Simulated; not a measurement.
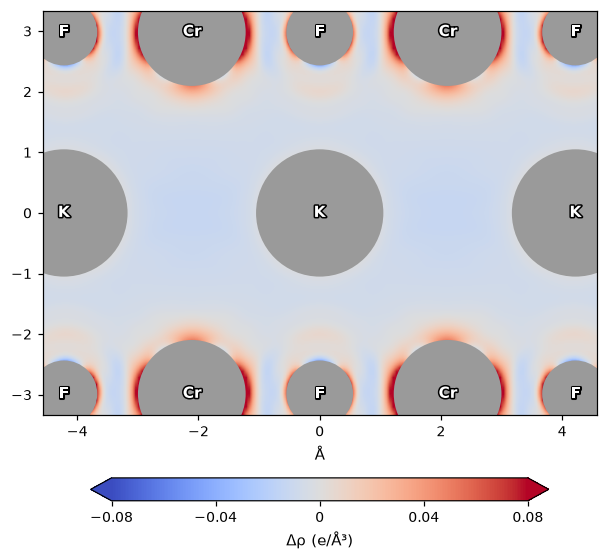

Figure. KCrF3. Density of the crystal less the densities of its K sublattice and of the rest (Cr and F), each computed alone with the atoms in place (the rest with spin, the K sublattice without): a map on the (011) plane of the conventional cell, with grey discs over the atomic cores. Cores are masked to 1.0 Å (K), 0.9 Å (Cr) and 0.6 Å (F).

Space group Pm-3m; spin-polarised. Net moment 4.0 μB in the 5-atom cell of the calculation; other magnetic orders weren't tried. Effective Hubbard U: 3.7 eV on Cr d. The cell comes from a database of computed structures, not from a measurement.

The calculation used DFT PBE+U, scalar-relativistic, plane waves, PAW.

Core electrons are frozen (PAW), so the fields are smoothed inside the atomic spheres.

How does charge move when the K sublattice is put in?

Answer. Over the whole cell, outside the masked cores, the largest gain lies at the edge of the masked core of Cr, and the largest loss lies at the edge of the masked core of Cr.
About 0.5 e is rearranged for each K atom.
By Bader's partition K carries +0.89 e, so it gives electrons to the rest.

How much energy binds the K sublattice to the rest, with both frozen?

Answer. E(crystal) − E(K sublattice) − E(rest) is −3.7 eV for each K atom (negative: bound). The references are the frozen sublattices, not the elements, so this isn't a formation energy. A moment in a sublattice run without spin would make it less negative.

Run times: 3.6 min (whole crystal), 45 s (the rest) and 2.4 s (sublattice K), on 2 threads of Arm Neoverse N1 (shared host).
